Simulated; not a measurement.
Read the following structure.

```
Mo
1.0
     2.74234    0.00000    0.00000
    -1.37117    2.37493    0.00000
     0.00000    0.00000    2.49207
Mo
1
Direct
  0.00000 0.00000 0.00000
```

Interpret the file: composition, symmetry and coordination.

Answer. The element is molybdenum. The symmetry is that of P6/mmm (No. 191), on a primitive hexagonal lattice. Among the common structure types it is simple hexagonal. The cell holds one atom. Counting atoms within bonding range gives coordination numbers of Mo 8.

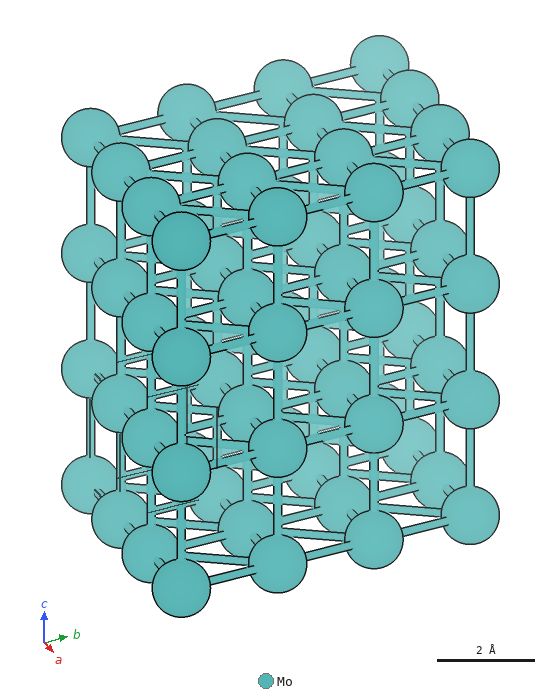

A ball-and-stick rendering, viewed slightly off an axis. 3×3×3 cells are drawn; the solid outline is the conventional unit cell. Colours: molybdenum teal.

Its origin is a structure listed in the Materials Project. The structure drawn was relaxed with DFT PBEsol, scalar-relativistic, plane waves, PAW.

Cost: a run of the PBEsol cell relaxation behind this took 16 s of wall time on 4 threads of Intel Xeon at 2.5 GHz (Skylake/Cascade Lake), with a peak memory of 0.41 GiB. The host was shared, so the time is rough. The program was a development build.
